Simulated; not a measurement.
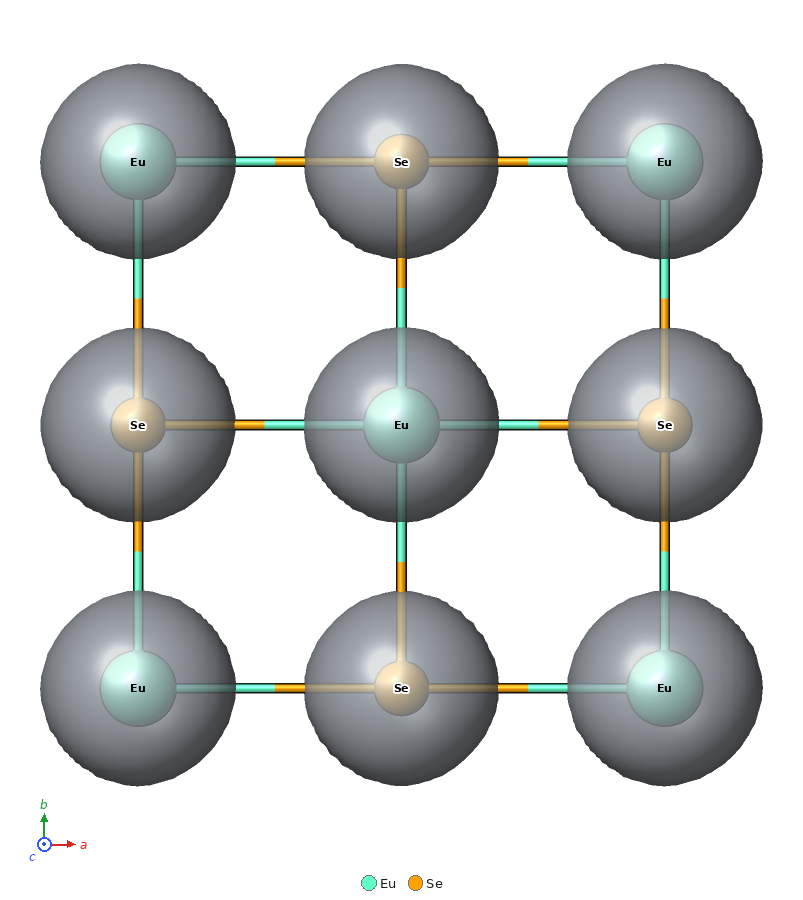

Figure. EuSe. Isosurface of the valence electron density at 0.4 e/Å³ (grey), seen along the c axis. Sticks mark near contacts.

Space group Fm-3m; a cell that goes back to a database of computed crystals (as listed there, or changed since), not necessarily the ambient phase; computed pressure about −5 GPa in this cell; no Hubbard U on the f states and no spin–orbit coupling; spin-polarised.

These are results of an electronic-structure code, DFT, PBEsol, PAW with the program's default frozen-core files, scalar-relativistic, not measurements.

In a PAW calculation such maps are meaningful between the atoms, not at the nuclei.

```xyz
8
Lattice="6.2094 0.0000 0.0000 0.0000 6.2094 0.0000 0.0000 0.0000 6.2094" Properties=species:S:1:pos:R:3 pbc="T T T"
Eu    0.0000    0.0000    0.0000
Eu    3.1047    3.1047    0.0000
Eu    3.1047    0.0000    3.1047
Eu    0.0000    3.1047    3.1047
Se    3.1047    0.0000    0.0000
Se    0.0000    3.1047    0.0000
Se    0.0000    0.0000    3.1047
Se    3.1047    3.1047    3.1047
```

> How is the density connected at this value?

At this value the density breaks into separate islands; it holds about 85 % of the electrons treated as valence (semicore included). It bridges none of the near contacts. It is pinched off along the shortest Eu–Se (3.10 Å) contacts. On the grid the lowest density along these lines, outside the cores, is 0.18 e/Å³ (Eu–Se, 3.10 Å).

> How are the moments arranged in this solution?

Parallel moments, as they must be, since the calculation's own cell holds one magnetic site; site moments Eu: +6.8 μB (×4) in one cell of 8 atoms, with smaller moments on Se (up to −0.06 μB).

Timing: the run behind this (2 atoms in its input) needed 7.7 s (wall time) on one thread of AMD EPYC 9R45 (Zen 5). The command was `dft run input.yaml --threads 1 --pin off --max-ram 3072MiB --backend cpu --events-out ev --progress --plain --runs-dir out`. The host was shared with other jobs. The program was a development build.
